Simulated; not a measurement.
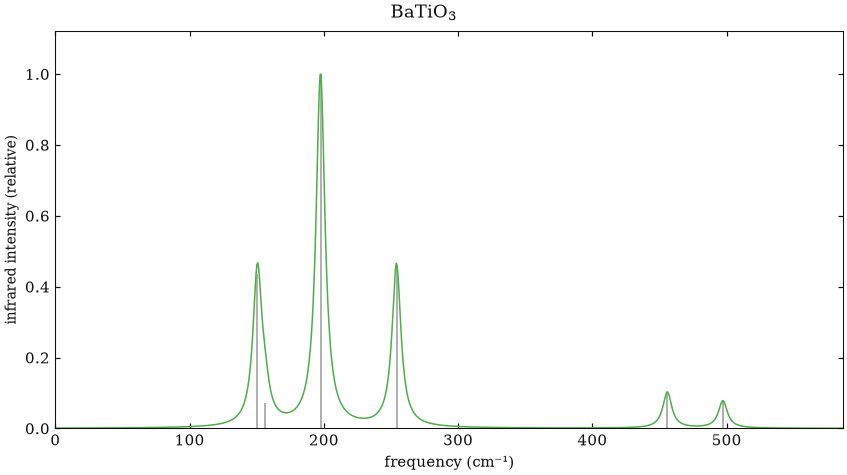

Caption: Infrared spectrum of the zone-centre phonons for BaTiO₃, space group R3m (No. 160). Lines are broadened by Lorentzians of 8 cm⁻¹ full width; the spectrum is scaled to its strongest line. These are zero-field (TO) frequencies; inactive modes don't show.

The strongest infrared line is at 197.5 cm⁻¹, followed by 254.1 (46 % of it), 150.5 (44 % of it) and 455.8 (10 % of it).

How it was computed, with an electronic-structure code: infrared-active and silent optical phonons at the zone centre of an insulator with atoms at rest in the given cell, intensity summed over the level, zero macroscopic field, imaginary frequencies are negative, field response on a mesh refined by the program; PAW. Level: PBE, no spin polarisation. Hubbard U_eff: Ti d 4 eV.

| setting | value |
| --- | --- |
| wave cutoff | 420 eV |
| k mesh | 6×6×6 |
| occupations | fixed |
| pressure | 0 GPa |

The given structure:
```yaml
crystal:
  lattice:
    - [2.86037, 1.65144, 2.34605]
    - [-2.86037, 1.65144, 2.34605]
    - [0.00000, -3.30287, 2.34605]
  atoms:
    - { symbol: Ba, position: [0.00268, 0.00268, 0.00268] }
    - { symbol: Ti, position: [0.51280, 0.51280, 0.51280] }
    - { symbol: O, position: [0.49032, 0.49032, 0.98258] }
    - { symbol: O, position: [0.49032, 0.98258, 0.49032] }
    - { symbol: O, position: [0.98258, 0.49032, 0.49032] }
```

Input file:
```
crystal:
  lattice:
    - [2.8603720851, 1.6514365933, 2.3460535783]
    - [-2.8603720851, 1.6514365933, 2.3460535783]
    - [0.0, -3.3028731867, 2.3460535783]
  atoms:
    - { symbol: Ba, position: [0.0026800181, 0.0026800181, 0.0026800181] }
    - { symbol: Ti, position: [0.5127992509, 0.5127992509, 0.5127992509] }
    - { symbol: O, position: [0.4903227049, 0.4903227049, 0.9825753212] }
    - { symbol: O, position: [0.4903227049, 0.9825753212, 0.4903227049] }
    - { symbol: O, position: [0.9825753212, 0.4903227049, 0.4903227049] }
basis:
  ecutwfc: 420
kpoints:
  mp_grid: { grid: [6, 6, 6] }
hamiltonian:
  xc: pbe
  hubbard: { sites: [{ species: Ti, l: d, u_eff: 4.0 }] }
scf:
  occupations: { method: fixed }
output:
  eigenvalues: true
phonons:
  method: dfpt
  dielectric: true
  rigid_motions: translations
  eigenvectors: true
```

Run as:
```bash
dft run input.yaml --threads 2 --pin off --max-ram 7168MiB --backend cpu --events-out ev --progress --plain --runs-dir out
```

Run time: a run of the PBE+U phonon calculation behind this needed 4.6 min on 2 threads of Arm Neoverse V1, with a peak memory of 1.3 GiB. The host was shared with other jobs. The program was a development build.
